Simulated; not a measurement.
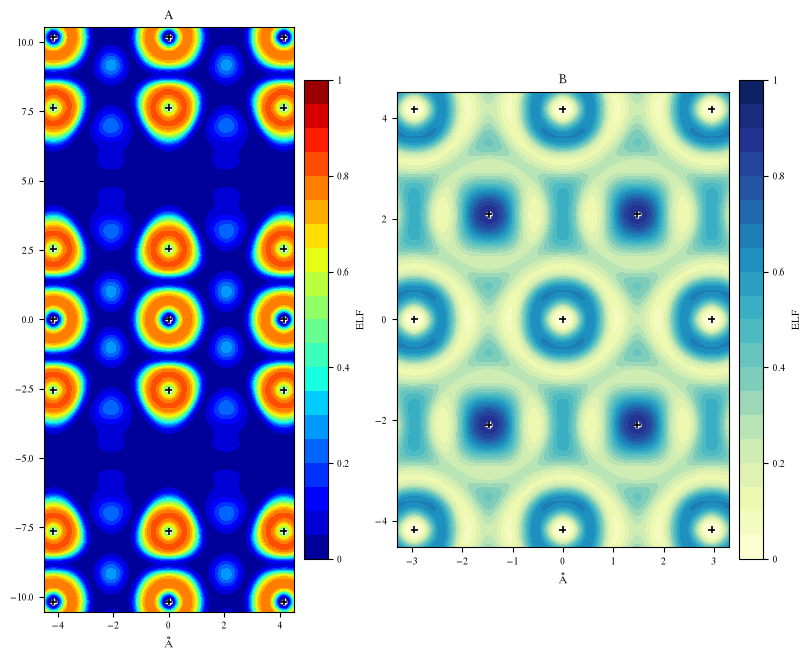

The electron localisation function of 2 systems, each on a plane through atoms (crosses mark nuclei in the plane).

Computed with DFT PBE, scalar-relativistic, plane waves, PAW.

System 1: EuF₂, the (010) plane of the cell of the magnetic structure. Space group Fm-3m; started from the fluorite prototype; no Hubbard U on the f states and no spin–orbit coupling; spin-polarised.

```xyz
18
Lattice="2.9389 0.0000 2.9389 -2.9389 2.9389 0.0000 -11.7556 -11.7556 11.7556" Properties=species:S:1:pos:R:3 pbc="T T T"
Eu    0.0000    0.0000    0.0000
Eu   -2.9388   -2.9389    5.8777
Eu   -8.8167   -5.8778    8.8167
F    -4.4084   -1.4695    4.4084
F    -7.3472   -7.3472    7.3472
F   -10.2861  -10.2861   13.2250
F    -1.4694   -1.4694    4.4083
F    -7.3473   -4.4084    7.3473
F   -10.2861  -10.2861   10.2861
Eu   -2.9389    0.0000    2.9389
Eu   -5.8778   -5.8778    5.8778
Eu   -8.8166   -8.8166   11.7555
F    -1.4694   -1.4694    1.4694
F    -4.4083   -4.4083    7.3472
F   -10.2862   -7.3473   10.2861
F    -1.4695    1.4694    1.4695
F    -4.4083   -4.4083    4.4083
F    -7.3472   -7.3472   10.2861
```

System 2: TiFe, the (110) plane of the calculation cell. Space group Pm-3m; started from the TiFe prototype; the program warned that a starting moment wasn't kept; spin-polarised, but the moments vanished.

```yaml
crystal:
  lattice:
    - [2.95433, 0.00000, 0.00000]
    - [0.00000, 2.95433, 0.00000]
    - [0.00000, 0.00000, 5.90865]
  atoms:
    - { symbol: Ti, position: [0.50000, 0.50000, 0.25000] }
    - { symbol: Fe, position: [0.00000, 0.00000, 0.00000] }
    - { symbol: Ti, position: [0.50000, 0.50000, 0.75000] }
    - { symbol: Fe, position: [0.00000, 0.00000, 0.50000] }
```

Question: Which map belongs to which system?

Answer: Panel A is system 1, EuF₂: the plane holds Eu and F. Eu–F (2.55 Å): the ELF is about 0.10 at the midpoint: no localised pair shows between them. Panel B is system 2, TiFe: the plane holds Ti and Fe. Ti–Fe (2.56 Å): the ELF is about 0.25 at the midpoint: no localised pair shows between them.

Time and hardware: of two timed runs behind this (PBE single point; inputs of 4 to 6 atoms), the shorter needed 14 s of wall time and the longer 19 s, on 2 to 4 threads of AMD EPYC 7R43 (Zen 3) or Arm Neoverse V2. Launch command of the longer: `dft run input.yaml --threads 2 --pin off --max-ram 2662MiB --backend cpu --events-out ev --progress --plain --runs-dir out`. The hosts were shared with other jobs. The program was a development build.
